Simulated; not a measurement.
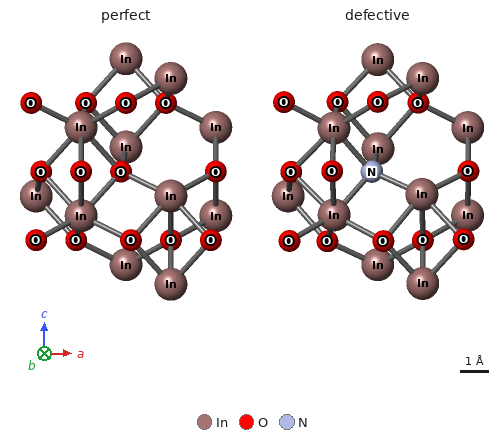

Left: perfect In2O3. Right: the same region with one point defect, after relaxing the atoms in a supercell of 40 sites. A ball-and-stick model of the atoms within 4.6 Å of one point, in a slice 5.0 Å thick across the line of sight, seen along the b axis.

All numbers below come from an electronic-structure code, DFT PBE, scalar-relativistic, plane waves, PAW. Settings: plane-wave cutoff 420 eV; k-point mesh 2 × 2 × 2; occupations gaussian; smearing width 0.01 eV; mesh shifted by (0.5, 0.5, 0.5); no spin polarisation. The cell is small and the k-mesh coarse, so the numbers are rough. A uniform background neutralises the charged cell. The axes drawn are those of the host's conventional cell.

What kind of defect was made?

An oxygen atom is replaced by nitrogen.

The charge state of the cell is −1.

What does the relaxation do around it?

In the host the O atom has 4 In at 2.16 to 2.29 Å; the N atom ends with 4 In at 2.12 to 2.21 Å. Of the host's atoms, an indium atom moves furthest from its site, by 0.07 Å. The N atom itself moves 0.05 Å from where it was put.

Wall time of the runs with 40 atoms in the input, where recorded: PBE single point, 4 s; PBE relaxation, 1.9 min. They ran on 4 threads of Arm Neoverse V1. The times give a sense of scale, and aren't a controlled comparison. The machines were shared with other jobs. The program was a development build.
